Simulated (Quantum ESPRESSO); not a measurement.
**O: geometry relaxation (part 3 of 3)**

O (4 atoms in the cell); Kohn-Sham DFT of a periodic cell, BLYP with D3M, PseudoDojo 0.4.1 SR PBE standard, no spin polarisation (Quantum ESPRESSO 7.5); cutoff 1142.88 eV, 5×4×3 k-mesh, cold smearing of 0.136 eV. The structure derives from a Materials Project entry. The run did not end well.

Geometry of the input (Å; fractional positions):
```
-0.0957  -2.1090  -2.1658
0.0102  2.2046  -2.2614
4.6295  0.1060  0.0855
O  0.0072  0.4975  0.7553
O  0.4830  0.0070  0.2425
O  0.4859  0.4703  0.5055
O  0.0238  0.0251  0.9968
```

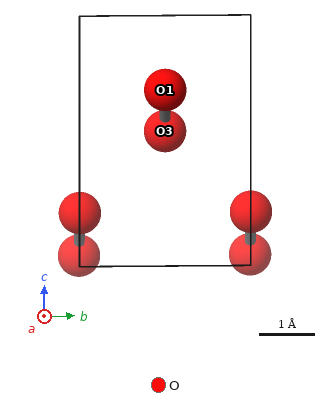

Figure 1. The geometry at step 25 of the log (ball-and-stick view of the cell of the calculation, along the a axis; atoms are numbered from 1 in the order of the input).

Trajectory as extended XYZ, continued
```
4
Lattice="-0.0957 -2.1090 -2.1658 0.0102 2.2046 -2.2614 4.6295 0.1060 0.0855" Properties=species:S:1:pos:R:3:forces:R:3 step=11 energy=-1789.77809
O     3.2854    1.3479   -0.8868   -0.0233   0.2551   0.0782
O     0.9063   -0.8526   -0.9010    0.0481  -0.1724   0.0921
O     2.4885   -0.1101   -2.2807   -0.0524  -0.0185  -0.3267
O     4.8083   -0.0247   -0.1450    0.0276  -0.0641   0.1564
4
Lattice="-0.0957 -2.1090 -2.1658 0.0102 2.2046 -2.2614 4.6295 0.1060 0.0855" Properties=species:S:1:pos:R:3:forces:R:3 step=12 energy=-1789.78628
O     3.2985    1.3606   -0.8857   -0.2212   0.1892   0.0571
O     0.9086   -0.8605   -0.8932   -0.0046  -0.1009   0.1030
O     2.4710   -0.1097   -2.2959    0.1518   0.0189  -0.2629
O     4.8102   -0.0299   -0.1387    0.0741  -0.1072   0.1028
4
Lattice="-0.0957 -2.1090 -2.1658 0.0102 2.2046 -2.2614 4.6295 0.1060 0.0855" Properties=species:S:1:pos:R:3:forces:R:3 step=13 energy=-1789.79026
O     3.3019    1.3693   -0.8867   -0.1878   0.0609  -0.0438
O     0.9102   -0.8676   -0.8870   -0.0170  -0.0440   0.0922
O     2.4636   -0.1065   -2.3073    0.1267   0.1019  -0.1063
O     4.8127   -0.0347   -0.1325    0.0780  -0.1189   0.0579
4
Lattice="-0.0957 -2.1090 -2.1658 0.0102 2.2046 -2.2614 4.6295 0.1060 0.0855" Properties=species:S:1:pos:R:3:forces:R:3 step=14 energy=-1789.79360
O     3.3001    1.3770   -0.8904   -0.0700  -0.0753  -0.1432
O     0.9120   -0.8755   -0.8801   -0.0033   0.0006   0.0517
O     2.4602   -0.0995   -2.3182    0.0229   0.1732   0.0692
O     4.8160   -0.0414   -0.1249    0.0504  -0.0986   0.0223
4
Lattice="-0.0957 -2.1090 -2.1658 0.0102 2.2046 -2.2614 4.6295 0.1060 0.0855" Properties=species:S:1:pos:R:3:forces:R:3 step=15 energy=-1789.79580
O     3.2950    1.3802   -0.8956    0.0087  -0.1101  -0.1394
O     0.9137   -0.8809   -0.8753    0.0219   0.0146   0.0055
O     2.4609   -0.0912   -2.3237   -0.0423   0.1569   0.1256
O     4.8188   -0.0476   -0.1189    0.0117  -0.0615   0.0084
4
Lattice="-0.0957 -2.1090 -2.1658 0.0102 2.2046 -2.2614 4.6295 0.1060 0.0855" Properties=species:S:1:pos:R:3:forces:R:3 step=16 energy=-1789.79711
O     3.2886    1.3801   -0.9010    0.0249  -0.0520  -0.0445
O     0.9154   -0.8838   -0.8727    0.0411   0.0118  -0.0295
O     2.4636   -0.0828   -2.3251   -0.0477   0.0668   0.0706
O     4.8207   -0.0529   -0.1147   -0.0183  -0.0265   0.0034
4
Lattice="-0.0957 -2.1090 -2.1658 0.0102 2.2046 -2.2614 4.6295 0.1060 0.0855" Properties=species:S:1:pos:R:3:forces:R:3 step=17 energy=-1789.79733
O     3.2866    1.3792   -0.9021    0.0027  -0.0038   0.0162
O     0.9164   -0.8836   -0.8731    0.0360   0.0079  -0.0312
O     2.4645   -0.0804   -2.3241   -0.0229   0.0167   0.0151
O     4.8207   -0.0547   -0.1142   -0.0159  -0.0207  -0.0001
4
Lattice="-0.0957 -2.1090 -2.1658 0.0102 2.2046 -2.2614 4.6295 0.1060 0.0855" Properties=species:S:1:pos:R:3:forces:R:3 step=18 energy=-1789.79744
O     3.2859    1.3788   -0.9018   -0.0140   0.0196   0.0461
O     0.9175   -0.8830   -0.8740    0.0242   0.0051  -0.0280
O     2.4644   -0.0794   -2.3233   -0.0044  -0.0040  -0.0139
O     4.8205   -0.0559   -0.1143   -0.0058  -0.0207  -0.0043
4
Lattice="-0.0957 -2.1090 -2.1658 0.0102 2.2046 -2.2614 4.6295 0.1060 0.0855" Properties=species:S:1:pos:R:3:forces:R:3 step=19 energy=-1789.79755
O     3.2853    1.3787   -0.9011   -0.0231   0.0312   0.0623
O     0.9187   -0.8825   -0.8750    0.0119   0.0019  -0.0253
O     2.4640   -0.0784   -2.3228    0.0068  -0.0123  -0.0289
O     4.8203   -0.0574   -0.1145    0.0044  -0.0208  -0.0081
4
Lattice="-0.0957 -2.1090 -2.1658 0.0102 2.2046 -2.2614 4.6295 0.1060 0.0855" Properties=species:S:1:pos:R:3:forces:R:3 step=20 energy=-1789.79772
O     3.2845    1.3788   -0.8997   -0.0299   0.0403   0.0764
O     0.9205   -0.8818   -0.8767   -0.0046  -0.0032  -0.0229
O     2.4632   -0.0768   -2.3223    0.0169  -0.0164  -0.0404
O     4.8202   -0.0597   -0.1148    0.0176  -0.0207  -0.0130
4
Lattice="-0.0957 -2.1090 -2.1658 0.0102 2.2046 -2.2614 4.6295 0.1060 0.0855" Properties=species:S:1:pos:R:3:forces:R:3 step=21 energy=-1789.79797
O     3.2832    1.3790   -0.8972   -0.0350   0.0487   0.0903
O     0.9230   -0.8810   -0.8794   -0.0265  -0.0112  -0.0207
O     2.4619   -0.0742   -2.3216    0.0271  -0.0171  -0.0497
O     4.8202   -0.0632   -0.1153    0.0345  -0.0203  -0.0199
4
Lattice="-0.0957 -2.1090 -2.1658 0.0102 2.2046 -2.2614 4.6295 0.1060 0.0855" Properties=species:S:1:pos:R:3:forces:R:3 step=22 energy=-1789.79834
O     3.2814    1.3795   -0.8931   -0.0394   0.0583   0.1062
O     0.9267   -0.8802   -0.8836   -0.0566  -0.0230  -0.0182
O     2.4598   -0.0701   -2.3207    0.0393  -0.0150  -0.0579
O     4.8205   -0.0687   -0.1160    0.0567  -0.0202  -0.0301
4
Lattice="-0.0957 -2.1090 -2.1658 0.0102 2.2046 -2.2614 4.6295 0.1060 0.0855" Properties=species:S:1:pos:R:3:forces:R:3 step=23 energy=-1789.79888
O     3.2786    1.3804   -0.8867   -0.0445   0.0718   0.1269
O     0.9319   -0.8792   -0.8902   -0.0990  -0.0395  -0.0139
O     2.4567   -0.0635   -2.3194    0.0559  -0.0108  -0.0667
O     4.8211   -0.0771   -0.1172    0.0876  -0.0215  -0.0463
4
Lattice="-0.0957 -2.1090 -2.1658 0.0102 2.2046 -2.2614 4.6295 0.1060 0.0855" Properties=species:S:1:pos:R:3:forces:R:3 step=24 energy=-1789.79968
O     3.2745    1.3819   -0.8769   -0.0527   0.0932   0.1562
O     0.9393   -0.8783   -0.9002   -0.1617  -0.0615  -0.0041
O     2.4520   -0.0535   -2.3174    0.0815  -0.0059  -0.0790
O     4.8224   -0.0897   -0.1191    0.1330  -0.0259  -0.0732
4
Lattice="-0.0957 -2.1090 -2.1658 0.0102 2.2046 -2.2614 4.6295 0.1060 0.0855" Properties=species:S:1:pos:R:3:forces:R:3 step=25 energy=-1789.80083
O     3.2684    1.3844   -0.8619   -0.0689   0.1285   0.2003
O     0.9499   -0.8774   -0.9152   -0.2591  -0.0889   0.0190
O     2.4452   -0.0381   -2.3143    0.1238  -0.0026  -0.0992
O     4.8247   -0.1084   -0.1220    0.2042  -0.0371  -0.1200
4
Lattice="-0.0957 -2.1090 -2.1658 0.0102 2.2046 -2.2614 4.6295 0.1060 0.0855" Properties=species:S:1:pos:R:3:forces:R:3 step=26 energy=-1789.80242
O     3.2594    1.3884   -0.8392   -0.1016   0.1892   0.2690
O     0.9651   -0.8767   -0.9378   -0.4141  -0.1208   0.0705
O     2.4353   -0.0148   -2.3097    0.1958  -0.0057  -0.1346
O     4.8285   -0.1364   -0.1268    0.3199  -0.0627  -0.2049
4
Lattice="-0.0957 -2.1090 -2.1658 0.0102 2.2046 -2.2614 4.6295 0.1060 0.0855" Properties=species:S:1:pos:R:3:forces:R:3 step=27 energy=-1789.80489
O     3.2457    1.3952   -0.8046   -0.1683   0.2990   0.3790
O     0.9864   -0.8769   -0.9715   -0.6588  -0.1558   0.1771
O     2.4211    0.0204   -2.3026    0.3178  -0.0288  -0.1974
O     4.8350   -0.1782   -0.1348    0.5093  -0.1144  -0.3587
4
Lattice="-0.0957 -2.1090 -2.1658 0.0102 2.2046 -2.2614 4.6295 0.1060 0.0855" Properties=species:S:1:pos:R:3:forces:R:3 step=28 energy=-1789.80592
O     3.2184    1.4104   -0.7346   -0.3279   0.5784   0.6039
O     1.0261   -0.8800   -1.0376   -1.2363  -0.1670   0.5199
O     2.3941    0.0907   -2.2882    0.6592  -0.1883  -0.3714
O     4.8497   -0.2606   -0.1531    0.9051  -0.2230  -0.7524
4
Lattice="-0.0957 -2.1090 -2.1658 0.0102 2.2046 -2.2614 4.6295 0.1060 0.0855" Properties=species:S:1:pos:R:3:forces:R:3 step=29 energy=-1789.81732
O     3.2295    1.4065   -0.7576   -0.1521   0.3437   0.4040
O     1.0074   -0.8812   -1.0133   -0.8146  -0.2443   0.2238
O     2.4057    0.0634   -2.2925    0.3744   0.0167  -0.1850
O     4.8458   -0.2283   -0.1501    0.5923  -0.1161  -0.4429
4
Lattice="-0.0957 -2.1090 -2.1658 0.0102 2.2046 -2.2614 4.6295 0.1060 0.0855" Properties=species:S:1:pos:R:3:forces:R:3 step=30 energy=-1789.84154
O     3.2239    1.4178   -0.7279    0.0841   0.1404   0.1973
O     1.0078   -0.8917   -1.0337   -0.5079  -0.3959  -0.0553
O     2.4014    0.0846   -2.2858    0.1621   0.2281   0.0362
O     4.8552   -0.2501   -0.1660    0.2617   0.0274  -0.1781
4
Lattice="-0.0957 -2.1090 -2.1658 0.0102 2.2046 -2.2614 4.6295 0.1060 0.0855" Properties=species:S:1:pos:R:3:forces:R:3 step=31 energy=-1789.85998
O     3.2172    1.4287   -0.6949    0.2129   0.0585   0.1109
O     1.0125   -0.9012   -1.0593   -0.3881  -0.4569  -0.1759
O     2.3948    0.1108   -2.2780    0.1031   0.3019   0.1218
O     4.8639   -0.2778   -0.1813    0.0721   0.0965  -0.0567
4
Lattice="-0.0957 -2.1090 -2.1658 0.0102 2.2046 -2.2614 4.6295 0.1060 0.0855" Properties=species:S:1:pos:R:3:forces:R:3 step=32 energy=-1789.88333
O     3.2105    1.4445   -0.6446    0.3346   0.0116   0.0371
O     1.0174   -0.9156   -1.0990   -0.2844  -0.4644  -0.2456
O     2.3858    0.1487   -2.2650    0.1050   0.3056   0.1576
O     4.8746   -0.3171   -0.2049   -0.1552   0.1472   0.0509
4
Lattice="-0.0957 -2.1090 -2.1658 0.0102 2.2046 -2.2614 4.6295 0.1060 0.0855" Properties=species:S:1:pos:R:3:forces:R:3 step=33 energy=-1789.90964
O     3.2122    1.4691   -0.5687    0.4452  -0.0146  -0.0745
O     1.0127   -0.9415   -1.1574   -0.0347  -0.3928  -0.3140
O     2.3779    0.1982   -2.2435    0.1200   0.2230   0.1500
O     4.8856   -0.3653   -0.2439   -0.5305   0.1843   0.2385
4
Lattice="-0.0957 -2.1090 -2.1658 0.0102 2.2046 -2.2614 4.6295 0.1060 0.0855" Properties=species:S:1:pos:R:3:forces:R:3 step=34 energy=-1789.92542
O     3.2314    1.4857   -0.5300    0.4726  -0.0883  -0.2019
O     0.9921   -0.9636   -1.1844    0.3065  -0.3239  -0.4051
O     2.3819    0.2146   -2.2316   -0.0067   0.2438   0.2012
O     4.8830   -0.3762   -0.2675   -0.7725   0.1684   0.4057
4
Lattice="-0.0957 -2.1090 -2.1658 0.0102 2.2046 -2.2614 4.6295 0.1060 0.0855" Properties=species:S:1:pos:R:3:forces:R:3 step=35 energy=-1789.93888
O     3.2544    1.5006   -0.5093    0.3382  -0.0369  -0.2339
O     0.9743   -0.9820   -1.1984    0.3481  -0.1411  -0.2476
O     2.3878    0.2247   -2.2273   -0.0151   0.1581   0.2094
O     4.8719   -0.3828   -0.2784   -0.6711   0.0198   0.2721
4
Lattice="-0.0957 -2.1090 -2.1658 0.0102 2.2046 -2.2614 4.6295 0.1060 0.0855" Properties=species:S:1:pos:R:3:forces:R:3 step=36 energy=-1789.95217
O     3.2818    1.5172   -0.5017    0.1308   0.0520  -0.2163
O     0.9576   -0.9988   -1.2037    0.1920   0.1006   0.0616
O     2.3991    0.2320   -2.2257   -0.0018   0.0504   0.2086
O     4.8499   -0.3900   -0.2824   -0.3210  -0.2030  -0.0538
4
Lattice="-0.0957 -2.1090 -2.1658 0.0102 2.2046 -2.2614 4.6295 0.1060 0.0855" Properties=species:S:1:pos:R:3:forces:R:3 step=37 energy=-1789.96035
O     3.2960    1.5301   -0.5018    0.0097   0.1133  -0.1624
O     0.9535   -1.0062   -1.2047    0.0023   0.2024   0.2536
O     2.4083    0.2404   -2.2226    0.0153  -0.0322   0.1789
O     4.8306   -0.4038   -0.2844   -0.0273  -0.2836  -0.2702
4
Lattice="-0.0957 -2.1090 -2.1658 0.0102 2.2046 -2.2614 4.6295 0.1060 0.0855" Properties=species:S:1:pos:R:3:forces:R:3 step=38 energy=-1789.96770
O     3.3074    1.5441   -0.5093   -0.0503   0.1208  -0.0977
O     0.9534   -1.0098   -1.1999   -0.1268   0.1748   0.3014
O     2.4191    0.2466   -2.2162   -0.0230  -0.0570   0.1524
O     4.8085   -0.4204   -0.2881    0.2000  -0.2386  -0.3560
4
Lattice="-0.0957 -2.1090 -2.1658 0.0102 2.2046 -2.2614 4.6295 0.1060 0.0855" Properties=species:S:1:pos:R:3:forces:R:3 step=39 energy=-1789.97229
O     3.3123    1.5562   -0.5101   -0.0613   0.1111  -0.0534
O     0.9566   -1.0119   -1.1993   -0.0942   0.0591   0.2028
O     2.4232    0.2527   -2.2070   -0.0475  -0.0655   0.1163
O     4.7963   -0.4366   -0.2971    0.2030  -0.1046  -0.2657
```

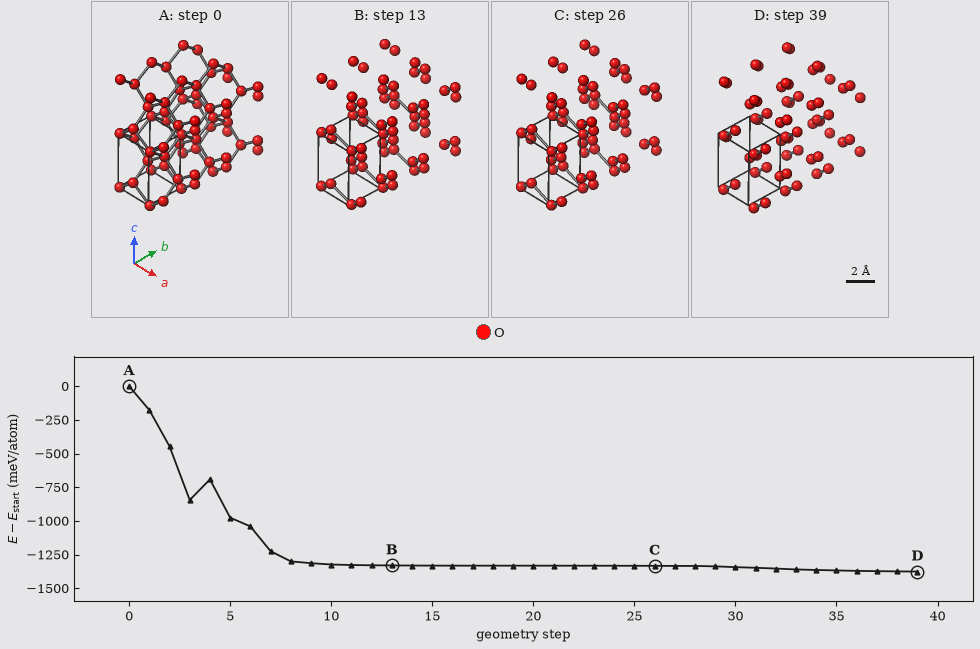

Figure 2. Frames of the relaxation (ball-and-stick view of the cell of the calculation, repeated 2 × 3 × 2, seen at an oblique angle) above the curves, on which the letters mark them (steps are counted from 0).

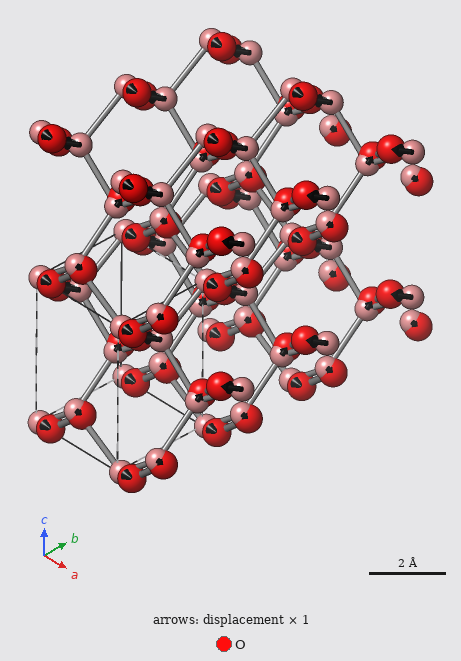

Figure 3. Start (faint) and end (solid) with the displacements as black arrows, at true length (ball-and-stick view of the cell of the calculation, repeated 2 × 3 × 2, seen at an oblique angle). The relaxation stopped without meeting its thresholds, so the last structure isn't shown to be converged. The largest move is that of O1, 0.72 Å. The lattice vectors keep their values. Distances before and after: O1–O3 1.902 → 1.224 Å, O1–O4 1.857 → 2.494 Å, O2–O4 1.741 → 1.229 Å, O2–O3 1.909 → 2.183 Å. New bonds form: O1–O3 (1.90 → 1.22 Å), O2–O4 (1.74 → 1.23 Å). The space group stays P1 (No. 1). The energy falls by 1376 meV per atom in 39 geometry steps. Largest force component: 2.7 eV/Å at the start, 0.27 eV/Å at the end. (Atoms are counted from 1 in the order of the input.)

Time and hardware: the Quantum ESPRESSO run behind this (4 atoms in its input) lasted 9.7 min of wall time on one thread of Intel Xeon 6975P-C (Granite Rapids). The command was `OMP_NUM_THREADS=1 pw.x -in pw.in > pw.out`. The host was shared with other jobs.
